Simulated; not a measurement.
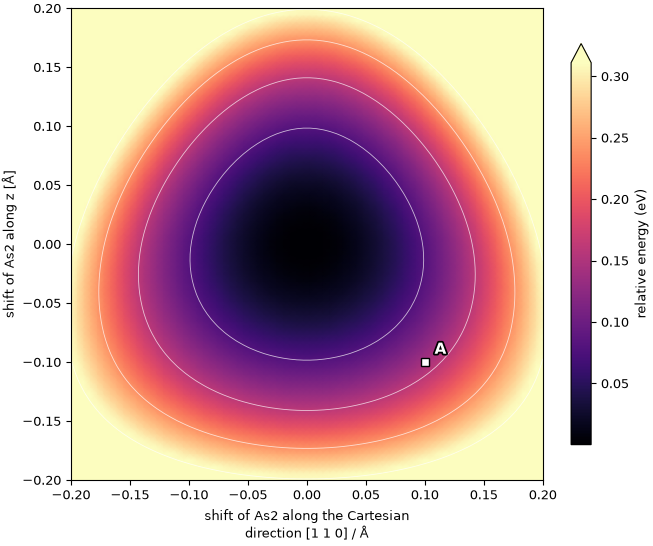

BAs (F-43m, No. 216; 2 atoms in the cell). 
- Atom As2 is moved over a plane while all other atoms and the cell stay fixed (its periodic images move with it) (x, y and z along the cube axes).
- The first coordinate is: shift of As2 along the Cartesian direction [1 1 0]; the second: shift of As2 along z.
- Grid: 5 × 5 points; 13 points were computed and 12 follow by symmetry.
- Points are written as (first, second).
- Energies: eV per cell, counted from the lowest grid point.
- The reference cell is the one listed in the database, not relaxed at this level.
- These are results of DFT PBE, scalar-relativistic, plane waves, PAW, not measurements. Settings: cutoff 420 eV, k-mesh 10×10×10, gaussian smearing 0.05 eV, no spin polarisation.

Drawn: a smooth colour map with a few white contour lines, one colour for all values above the top of the scale, the point A. Between grid points the surface is interpolated.

Which way does the force act at A, and how strong is it?

Answer. A, at (0.1 Å, −0.1 Å), is not a stationary point. The computed force is 1.9 eV/Å in the plane, pointing up and left in the picture (components −1.2 and 1.4 eV/Å).
